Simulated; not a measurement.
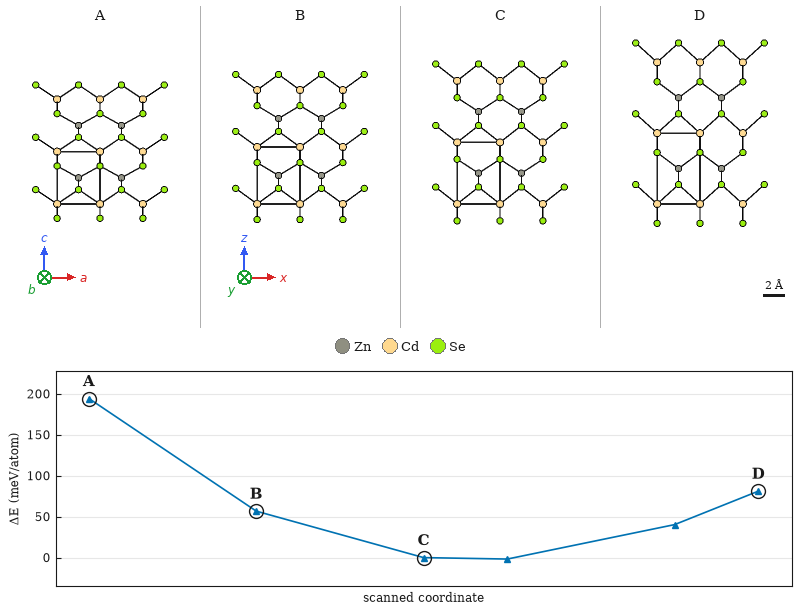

A scan of a crystal of ZnCdSe₂ (P-4m2) along one coordinate. x, y and z are the Cartesian axes of the input. A ball-and-stick model of the cell of the calculation, repeated 2 × 2 × 2 with one cell outlined, seen along the b axis.

Level of theory: DFT PBE, scalar-relativistic, plane waves, PAW. (plane-wave cutoff 420 eV; k-point mesh 8 × 8 × 6; occupations gaussian; smearing width 0.05 eV; no spin polarisation). Energies (free energies at the smearing named) are counted from the cell as listed in its source, which wasn't relaxed.

> What is being scanned?

The cell is strained along z alone, with the atoms kept at their fractional coordinates. In the frames the strain is −0.15 (A), −0.075 (B), 0.00 (C), 0.15 (D). The lowest computed point lies at the strain 0.0375 (−1.8 meV/atom). The end points stand at 194.3 meV/atom (−0.15) and 81.1 meV/atom (0.15). The unrelaxed reference is under a pressure of 1.7 GPa, which tilts the curve. The distortion keeps the space group P-4m2. At the strain −0.15 the cell of the drawing goes c 5.962 → 5.068 Å.

Timing: 6 of the runs behind this (PBE single point; inputs of 4 atoms) took 15 to 20 s of wall time each (median 18 s), on one thread (processor not recorded). The program was a development build.
